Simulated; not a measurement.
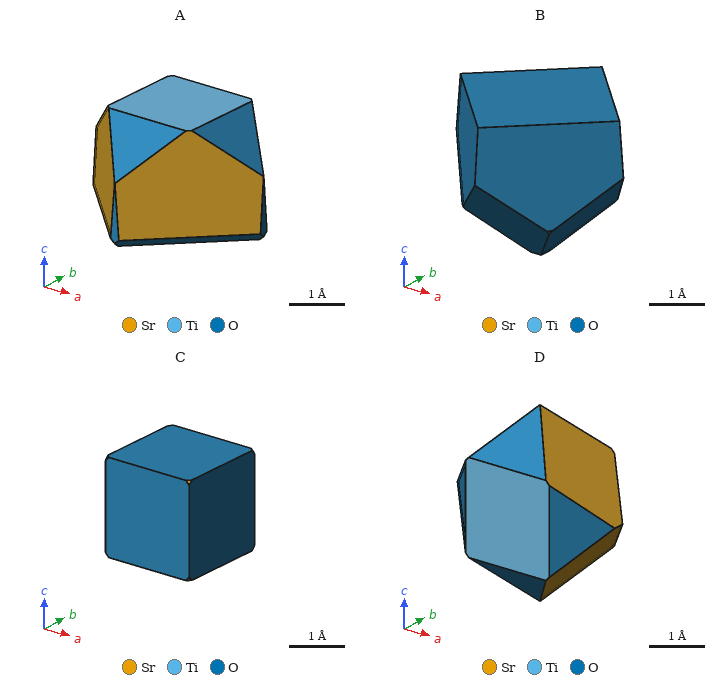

Computed Voronoi cells of the 4 sites of this structure, drawn to one scale and in one orientation; each face has the colour of the neighbour behind it.

Sr2TiO4, space group I4/mmm (No. 139), a = 3.920 Å, b = 3.920 Å, c = 12.652 Å, α = 90.00°, β = 90.00°, γ = 90.00°

```csv
site,Wyckoff,x,y,z
Sr,4e,0.5000,0.5000,0.1453
Ti,2a,0.0000,0.0000,0.0000
O1,4e,0.5000,0.5000,0.3418
O2,4c,0.0000,0.5000,0.0000
```

Origin: the end point of a relaxation with the program, DFT PBE, scalar-relativistic, plane waves, PAW.

Which cell belongs to which site?

Answer. A is O1 (14 faces above 1 % of the solid angle, 16.3 Å³, mostly facing Sr); B is Sr (9 faces above 1 % of the solid angle, 16.3 Å³, mostly facing O); C is Ti (6 faces above 1 % of the solid angle, 7.7 Å³, mostly facing O); D is O2 (14 faces above 1 % of the solid angle, 12.1 Å³, facing Sr 37 %, Ti 34 %, O 30 %).

Cost: the PBE cell relaxation behind this (7 atoms in its input) took 96 s of wall time on one thread of Intel Xeon 6975P-C (Granite Rapids). The host was shared with other jobs. The program was a development build.
